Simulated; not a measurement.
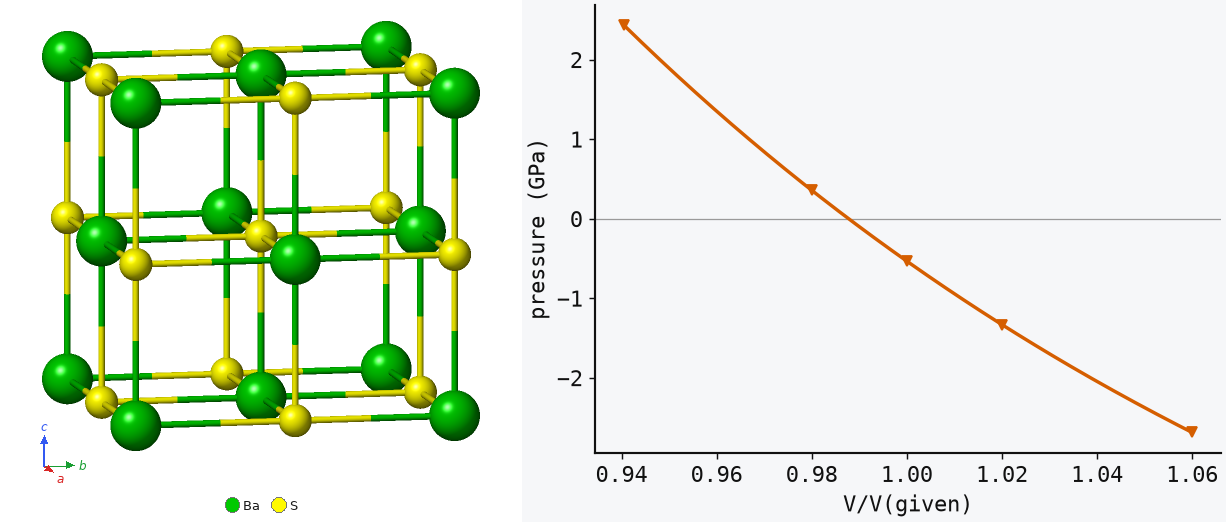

Plotted: pressure against V/V(given) for BaS, space group Fm-3m (No. 225). The conventional cell is drawn beside the plot.

Cell as given: a = 4.562 Å, b = 4.562 Å, c = 4.562 Å, α = 60.00°, β = 60.00°, γ = 60.00°; 2 atoms.

Computed with an electronic-structure code: periodic Kohn-Sham DFT of a crystal at fixed atoms, scaled to the stated factor times the given cell; pressure positive in compression. Level: r2SCAN.

- method: frozen-core PAW
- relativity: scalar
- k mesh: 7×7×7
- occupations: Fermi–Dirac
- smearing width: 0.02 eV
- wave cutoff: 500 eV
- PAW set: soft_2

V(given) is 33.56 Å³/atom.

> What does the pressure do across the range?

It falls from 2.435 GPa at V/V(given) 0.941 to −2.686 GPa at 1.060, and changes sign near 0.988.

> What does the calculation give for the volume at zero pressure from a fit of the pressures?

33.2 Å³/atom.

> What does the calculation give for the bulk modulus from that fit?

44.8 GPa.

Limits of the calculation: PAW files made with PBE; no spin-orbit coupling on heavy atoms.

Cost: 5 timed runs behind this (inputs of 2 atoms) needed 6.1 to 15 s of wall time each (median 6.2 s), on one thread (processor not recorded). The program was a development build.
